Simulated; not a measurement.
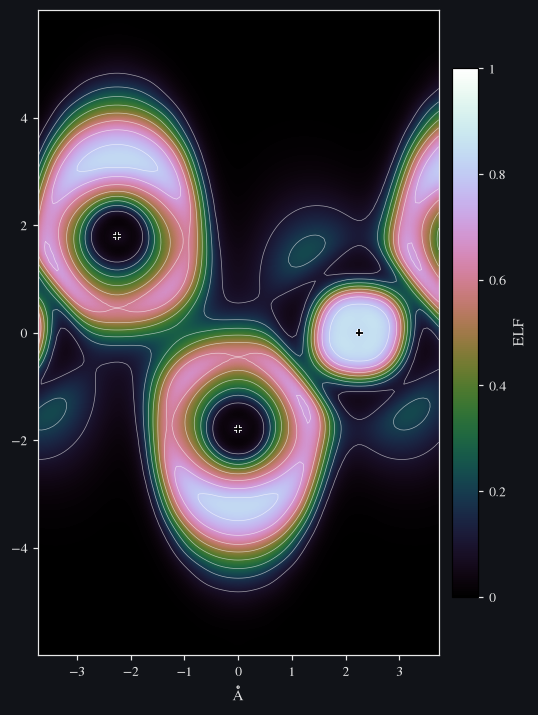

The ELF on a plane through atoms (crosses mark nuclei in the plane).

All numbers below come from DFT PBE+D3(BJ), scalar-relativistic, plane waves, PAW.

Candidates:
A. InAs (slab), a = 4.34 Å, b = 4.34 Å, c = 18.84 Å, α = 90.00°, β = 90.00°, γ = 120.00°. A point of a scan over the structure, not its minimum; PAW files of the earlier set (soft_1).
B. HfTe2 (slab), a = 3.90 Å, b = 3.90 Å, c = 19.09 Å, α = 90.00°, β = 90.00°, γ = 120.00°. PAW files of the earlier set (soft_1).
C. Ge (slab), a = 4.02 Å, b = 4.02 Å, c = 18.87 Å, α = 90.00°, β = 90.00°, γ = 120.00°. A point of a scan over the structure, not its minimum; PAW files of the earlier set (soft_1).

Q: Which candidate gave the map?

A: Candidate B: HfTe2 on the (110) plane of the calculation cell, a cut from vacuum to vacuum, which holds Te and Hf. Hf–Te (2.88 Å): the ELF peaks at about 0.70 in the valence shell of Te, 1.3 Å from its nucleus, and is about 0.55 at the midpoint.

Cost: 3 timed runs behind this (PBE+D3(BJ) single point; inputs of 3 to 4 atoms) took 13 to 24 s of wall time each, on one thread of various Arm Neoverse and Intel Xeon processors. The hosts were shared with other jobs. The program was a development build.
